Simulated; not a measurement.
**Ti₅Al₁₅H (cell with a defect): density, localisation and related maps**

```
Ti Al H
1.0
    -5.76802   -1.92267    4.31140
    -1.92267    5.76802   -4.31140
     1.92267   -5.76802   -4.31140
Ti Al H
5 15 1
Direct
  0.80099 0.20237 0.60235
  0.40665 0.60576 0.80453
  0.59939 0.40104 0.20149
  0.20057 0.80229 0.40244
  0.99427 0.99771 0.00042
  0.39677 0.09697 0.29777
  0.00401 0.50124 0.50085
  0.20019 0.30275 0.90316
  0.80441 0.70638 0.11930
  0.59712 0.91221 0.70245
  0.70026 0.05761 0.15749
  0.30130 0.45177 0.35184
  0.50001 0.25345 0.75231
  0.09962 0.65037 0.95102
  0.90071 0.85278 0.55543
  0.49995 0.75230 0.25284
  0.10065 0.15256 0.45340
  0.30008 0.95242 0.85237
  0.90087 0.35297 0.05297
  0.70002 0.53475 0.63457
  0.70490 0.74750 0.86141
```

Computed without spin polarisation.

Method: DFT PBE, scalar-relativistic, plane waves, PAW.

In a PAW calculation such maps are meaningful between the atoms, not at the nuclei.

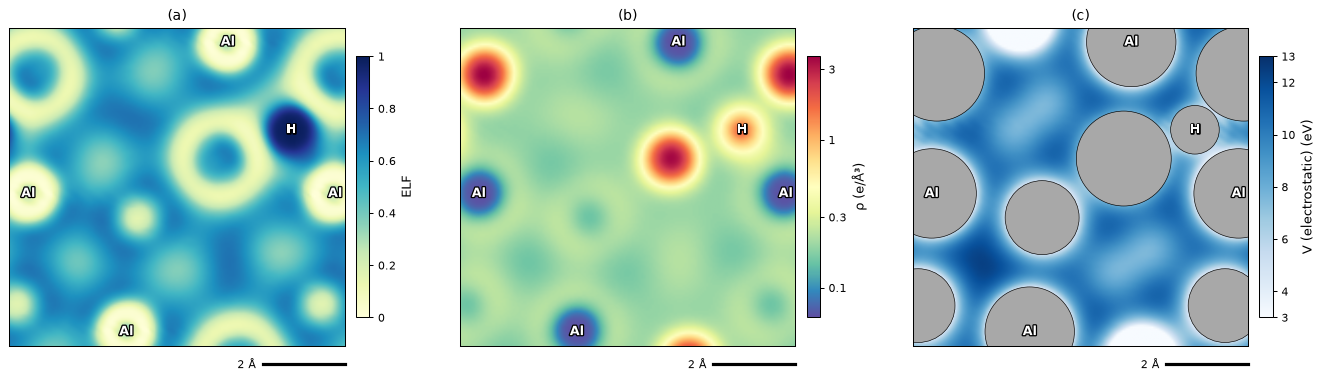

Figure 1. (a) ELF; (b) valence electron density; (c) electrostatic potential (local pseudopotential plus Hartree) felt by an electron on the (011̄) plane of the calculation cell. Grey discs cover the atomic cores in the potential map.

Question: Interpret the plot.

Answer: The section cuts through Al and H sites. Atoms just off the plane (Ti, 0.6 Å away and Al, 0.6 Å away) can leave unmarked features too. Al–H (1.88 Å): ρ is about 0.27 e/Å³ halfway; the ELF climbs to about 1 towards the hydrogen. Between the atoms the lowest density in this plane is 0.15 e/Å³. Outside the cores the potential energy rises away from the atoms and is highest about 1.9 Å from the nearest atoms; its zero is arbitrary.

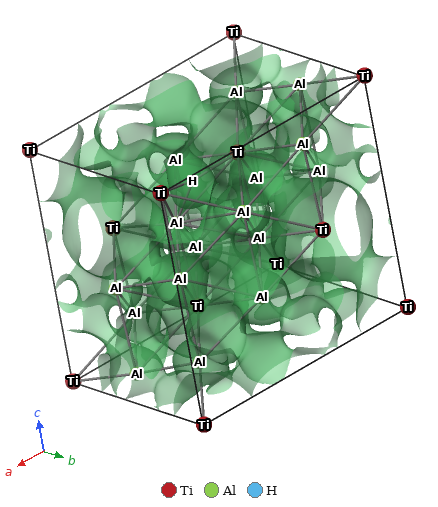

Figure 2. Isosurface of the electron localisation function at 0.55 (green), seen at an oblique angle. Only the valence region is drawn (cores and ρ < 0.01 e/Å³ removed). Sticks mark near contacts.

Question: Describe the localisation domains.

Answer: The surface consists of one network that runs through the whole crystal, counted in one cell of 21 atoms. Regions shared between cells count once. Profiles from the grid: Ti–H (1.93 Å): the ELF climbs to about 1 towards the hydrogen.

Question: Does the calculation give a band gap?

Answer: It has no gap at the Fermi level at this level of theory.

A run of the PBE relaxation behind this (21 atoms in its input) needed 3.1 min (wall time) on 4 threads of Arm Neoverse V1, with a peak memory of 1.2 GiB. Launch command: `dft run input.yaml --threads 4 --pin off --max-ram 8192MiB --backend cpu --events-out ev --progress --plain --runs-dir out`. The host was shared, so the time is rough. The program was a development build.
